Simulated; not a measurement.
A series of calculations on TiO$_{2}$ and related structures

Part 1: Relaxation

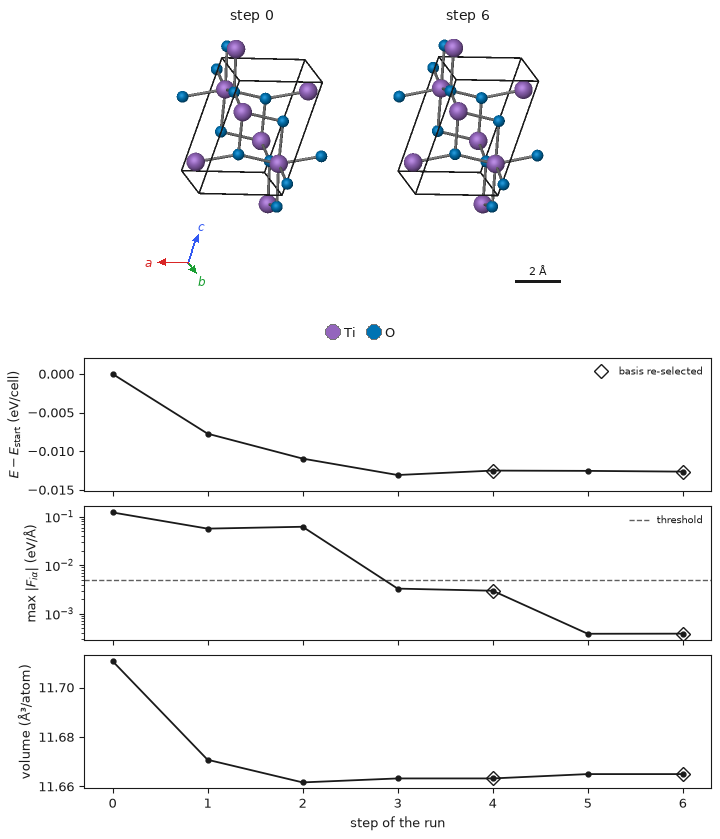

First and last geometry of a relaxation of a crystal of TiO$_{2}$ (set up in C2/c), with the history of the run. Style: ball-and-stick. Shown: the cell of the calculation, from a free direction.

Level of theory: DFT PBE, scalar-relativistic, plane waves, PAW. Settings: plane-wave cutoff 420 eV; k-point mesh 8 × 8 × 6; occupations gaussian; smearing width 0.02 eV; no spin polarisation; cell and atoms relaxed; force threshold 0.005 eV/Å; at most 80 steps.

Did the run converge, and what did it change?

Answer. It converged. After 4 accepted moves (6 points after the start) the energy has fallen by 12.6 meV per cell of the calculation. The largest force component goes from 0.12 to 0.00039 eV/Å. Pressure: −1.66 GPa at the start and 0.01 GPa at the end. At 2 points the geometry stayed and the basis and grid were re-selected for the new cell (energy shift of 0.6 meV per cell of the calculation at most each time). The largest moves relative to the cell, 0.048 Å, are those of Ti atoms. By element the largest moves are Ti 0.048 Å, O 0.029 Å. The volume changes by −0.4 %, with a = b 3.827 → 3.799 Å (−0.7 %), c 5.472 → 5.543 Å (+1.3 %), α 109.9° → 110.0°, β 109.9° → 110.0°. Some distances before and after: Ti–Ti 3.042 → 3.080 Å, O–Ti 1.976 → 1.946 Å, Ti–Ti 3.097 → 3.080 Å, O–Ti 1.933 → 1.946 Å. Bond angles that change, for instance: O–Ti–O 176.0° → 179.9°, O–Ti–O 99.4° → 102.5°. The space group (tolerance 0.01 Å) goes from C2/c (No. 15) to I4_1/amd (No. 141).

Part 2: Relaxation

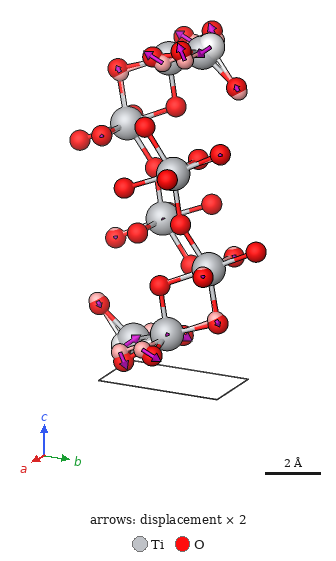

A relaxation of a slab of composition Ti4O7 (cut from the C2/c phase). The starting structure is drawn faded, the final one solid; purple arrows show the displacements, magnified 2 times.

A ball-and-stick model of the cell of the calculation, outlined in the plane, without the vacuum (origin shifted), seen slightly off an axis.

Case: (1 1 0) slab, atoms relaxed. The slab is the (1 1 0) face of TiO2.

The calculation used DFT PBE, scalar-relativistic, plane waves, PAW.

Input file:
```yaml
crystal:
  lattice:
    - [3.7989770226, 0.0, 0.0]
    - [1.8981125848, 5.2077967093, 0.0]
    - [0.0, 0.0, 26.4981380807]
  atoms:
    - { symbol: Ti, position: [0.9911153925, 0.0173862345, 0.2830387545] }
    - { symbol: O, position: [0.4534137405, 0.0928774687, 0.2888428589] }
    - { symbol: O, position: [0.8122671908, 0.3753695418, 0.3106394151] }
    - { symbol: Ti, position: [0.2745655388, 0.450860776, 0.3164435194] }
    - { symbol: O, position: [0.0952346561, 0.808957368, 0.3439872957] }
    - { symbol: O, position: [0.3032867408, 0.3934131476, 0.389000887] }
    - { symbol: Ti, position: [0.1239558581, 0.7515097397, 0.4165446632] }
    - { symbol: O, position: [0.5862542061, 0.8270009739, 0.4223487676] }
    - { symbol: O, position: [0.9451076564, 0.109493047, 0.4441453237] }
    - { symbol: Ti, position: [0.4074060044, 0.1849842812, 0.4499494281] }
    - { symbol: O, position: [0.2280751217, 0.5430808733, 0.4774932043] }
    - { symbol: O, position: [0.4361272064, 0.1275366529, 0.5225067957] }
    - { symbol: Ti, position: [0.2567963237, 0.4856332449, 0.5500505719] }
    - { symbol: O, position: [0.7190946717, 0.5611244792, 0.5558546763] }
    - { symbol: O, position: [0.0779481221, 0.8436165522, 0.5776512324] }
    - { symbol: Ti, position: [0.5402464701, 0.9191077865, 0.5834553368] }
    - { symbol: O, position: [0.3609155874, 0.2772043785, 0.610999113] }
    - { symbol: O, position: [0.5689676721, 0.8616601581, 0.6560127043] }
    - { symbol: Ti, position: [0.3896367894, 0.2197567502, 0.6835564806] }
    - { symbol: O, position: [0.8519351374, 0.2952479844, 0.6893605849] }
    - { symbol: O, position: [0.2107885877, 0.5777400575, 0.7111571411] }
    - { symbol: Ti, position: [0.6730869357, 0.6532312917, 0.7169612455] }
basis:
  ecutwfc: 420
kpoints:
  mp_grid: { grid: [8, 5, 1] }
hamiltonian:
  xc: pbe
scf:
  occupations: { method: gaussian, width: 0.05 }
output:
  forces: true
  eigenvalues: true
  write_density: true
  write_potential: true
  elf: true
  volumetric_format: npy
relax:
  adjacent_minimum: "off"
  f_tol: 0.02
  max_steps: 60
efield:
  axis: 3
  dipole_correction: true
  ramp_width: 0.04
```

Command:
```bash
dft run input.yaml --threads 2 --pin off --max-ram 5120MiB --backend cpu --events-out ev --progress --plain --runs-dir out
```

**What did the optimiser do to the structure, and how much energy did it gain?**

The largest moves relative to the layer's centre, 0.44 Å, are those of O3 and O20. O3 goes at 61° to the normal (−c side). Largest moves by element: O 0.44 Å, Ti 0.39 Å. The cell doesn't change. Some distances before and after: Ti19–Ti22 3.080 → 3.377 Å, Ti19–Ti22 (another image) 3.080 → 2.788 Å, O18–Ti22 1.946 → 1.816 Å, O5–Ti7 1.946 → 2.073 Å. Bond angles that change, for instance: O3–Ti1–O5 102.5° → 128.2°, Ti19–O18–Ti22 102.5° → 122.0°, O2–Ti1–Ti4 115.5° → 129.6°. The energy falls by 2.468 eV per cell of the calculation in 7 accepted moves (8 points after the start). The largest force component goes from 3 to 0.014 eV/Å. The line search rejected the trial step at point 4 of the run, counted from 0.

Part 3: A change

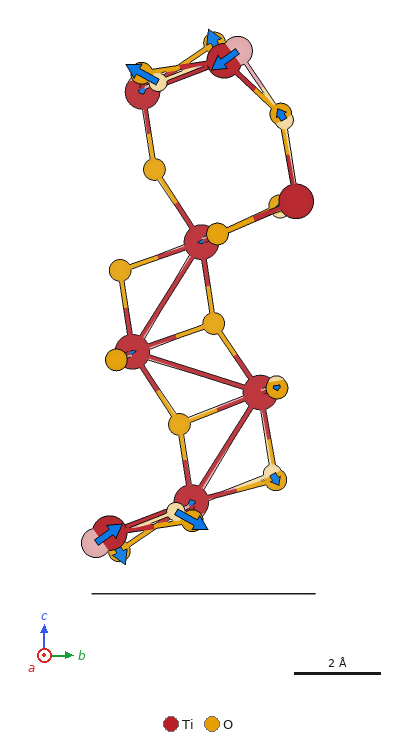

A (1 1 0) slab of TiO2 as cut from the relaxed bulk, drawn pale, and a changed version of it, drawn solid. The blue arrows show how the atoms are displaced, magnified 2 times. Style: ball-and-stick. Shown: the cell of the calculation, outlined in the plane, without the vacuum, along the a axis.

Level of theory: DFT PBE, scalar-relativistic, plane waves, PAW. Set-up: plane-wave cutoff 420 eV; occupations gaussian; no spin polarisation. The k-mesh is chosen for each cell (8×8×6, 8×5×1). Smearing widths differ between the runs.

Describe the change and its computed effect.

The atoms of the slab are relaxed at the bulk's in-plane cell. The slab isn't stoichiometric; relaxing it gains 1.000 J/m². The top spacing, between the TiO and TiO planes, goes from 0.73 to 0.72 Å (−2.0 %), the bottom one (TiO to TiO) from 0.73 to 0.72 Å (−2.0 %). The top plane rumples by 0.42 Å. The cell stays as it was. The largest moves relative to the layer's centre, 0.44 Å, are those of O atoms. By element the largest moves are O 0.44 Å, Ti 0.39 Å. Some distances before and after: Ti–Ti 3.080 → 2.788 to 3.377 Å, O–Ti 1.946 → 1.816 to 2.073 Å, O–Ti 2.003 → 1.953 to 2.042 Å.

Wall-clock times, where recorded: PBE cell relaxation (6 atoms), 3.6 min; PBE single point (22 atoms), 4.6 min; PBE relaxation (22 atoms), 31 min. They ran on 2 threads of Intel Xeon at 2.5 GHz (Skylake/Cascade Lake). This isn't a like-for-like benchmark. The hosts were shared, and the program was a development build.
